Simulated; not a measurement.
System: Al₂O₃, space group C2/c (No. 15).

Input file:
```
crystal:
  lattice:
    - [4.382408955, -2.866769662, 0.0329190059]
    - [4.382408955, 2.866769662, 0.0329190059]
    - [-2.1288273959, 0.0, 4.6359024516]
  atoms:
    - { symbol: Al, position: [0.0737111876, 0.2562927056, 0.5799341053] }
    - { symbol: Al, position: [0.9262888124, 0.7437072944, 0.4200658947] }
    - { symbol: Al, position: [0.2562927056, 0.0737111876, 0.0799341053] }
    - { symbol: Al, position: [0.7437072944, 0.9262888124, 0.9200658947] }
    - { symbol: O, position: [0.1763324949, 0.3947780502, 0.3490686434] }
    - { symbol: O, position: [0.042208726, 0.957791274, 0.25] }
    - { symbol: O, position: [0.6052219498, 0.8236675051, 0.1509313566] }
    - { symbol: O, position: [0.8236675051, 0.6052219498, 0.6509313566] }
    - { symbol: O, position: [0.957791274, 0.042208726, 0.75] }
    - { symbol: O, position: [0.3947780502, 0.1763324949, 0.8490686434] }
kpoints:
  mp_grid: { grid: [4, 4, 4] }
hamiltonian:
  xc: pbesol
scf:
  occupations: { method: fixed }
phonons:
  method: dfpt
  dielectric: true
  qpoints: [[0, 0, 0]]
  rigid_motions: translations
```

Command:
```bash
dft run input.yaml --threads 4 --pin off --max-ram 6451MiB --backend cpu --events-out ev --progress --plain --runs-dir out
```

Method: Born effective charges by linear response at the zone centre, in units of the proton charge, Cartesian axes of the given cell; DFT, PBEsol, plane waves, PAW. Level: PBEsol, no spin polarisation.

- periodic directions: 3
- potentials: PAW
- wave cutoff: 420 eV
- k mesh: 4×4×4

Describe the result: the mean Born effective charge of each atom. The cases: Al 1; Al 2; Al 3; Al 4; O 1; O 2; O 3; O 4; O 5; O 6.

Al 1, Al 2, Al 3 and Al 4 share the largest size, 2.67 e, and the charges add up to 0.00 e. O 2 and O 5 are equally anisotropic; for O 2: its diagonal components run from −2.29 to −1.15 e. The Born charge xx, in e, is 2.707 for Al 1, 2.707 for Al 2, 2.707 for Al 3, 2.707 for Al 4, −1.563 for O 1, −2.289 for O 2, −1.563 for O 3, −1.563 for O 4, −2.289 for O 5 and −1.563 for O 6. The Born charge zz, in e, is 2.766 for Al 1, 2.766 for Al 2, 2.766 for Al 3, 2.766 for Al 4, −1.692 for O 1, −2.148 for O 2, −1.692 for O 3, −1.692 for O 4, −2.148 for O 5 and −1.692 for O 6.

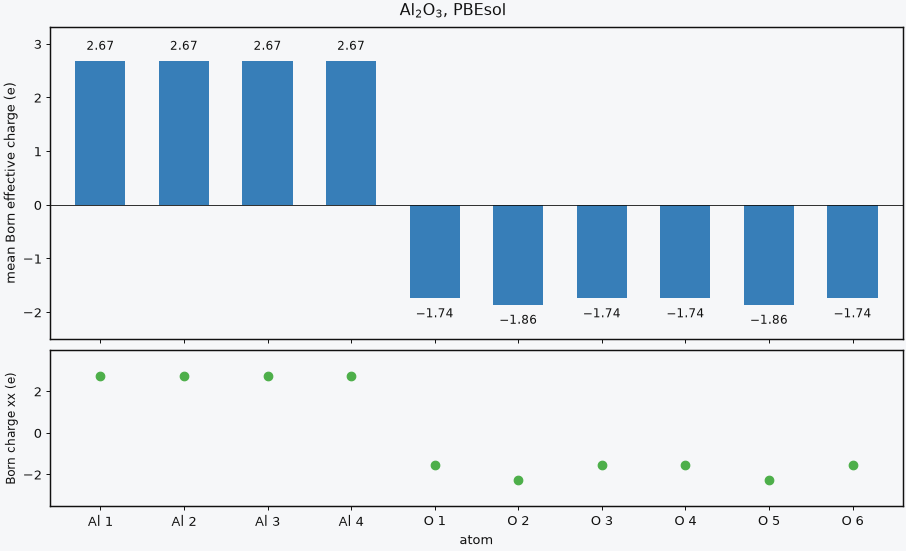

Timing: the PBEsol phonon run behind this took 63 s of wall time on 4 threads of Arm Neoverse V2, with a peak memory of 1 GiB. The host was shared with other jobs. The program was a development build.
